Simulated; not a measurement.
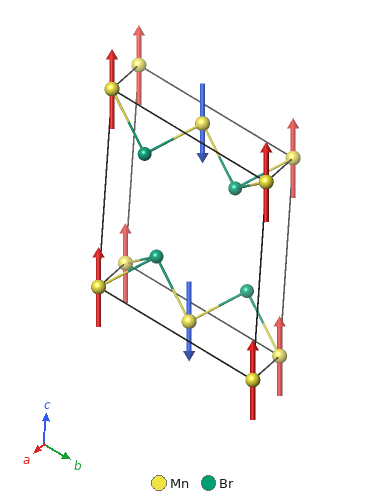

A ball-and-stick rendering, viewed slightly off an axis. One cell (the run's own, in a reduced setting) is framed, with atoms on its boundary repeated. Arrows are the site magnetic moments above 0.25 μB (those induced on non-metal atoms are left out); longer means larger, and red and blue are up and down (without spin-orbit coupling the axis itself is arbitrary).

This is the state reached for MnBr2. All computed values are from DFT LDA+U, scalar-relativistic, plane waves, PAW. Settings: wavefunction cutoff 420 eV, k-points about 0.24 Å⁻¹ apart, Gaussian smearing of 0.05 eV, U_eff = 4.90 eV on Mn d, collinear spins.

What is the magnetic arrangement?

Antiferromagnetic (within this cell). Site moments: 1 Mn +4.5 μB and 1 Mn −4.5 μB. The net spin moment of the whole cell is 0.0 μB.

Its origin is a structure as deposited in the Crystallography Open Database. Earlier steps of the study, as a rule a relaxation of our own, may have changed the cell and positions, so they can lie some per cent off the listed ones. It went into a calculation with the program.

Timing: the LDA+U single point behind this (6 atoms in its input) took 28 s of wall time on 4 threads of AMD EPYC 7R43 (Zen 3), with a peak memory of 1.8 GiB. Launch command: `dft run input.yaml --threads 4 --pin off --max-ram 9216MiB --backend cpu --events-out ev --progress --plain --runs-dir out`. The host was shared with other jobs. The program was a development build.
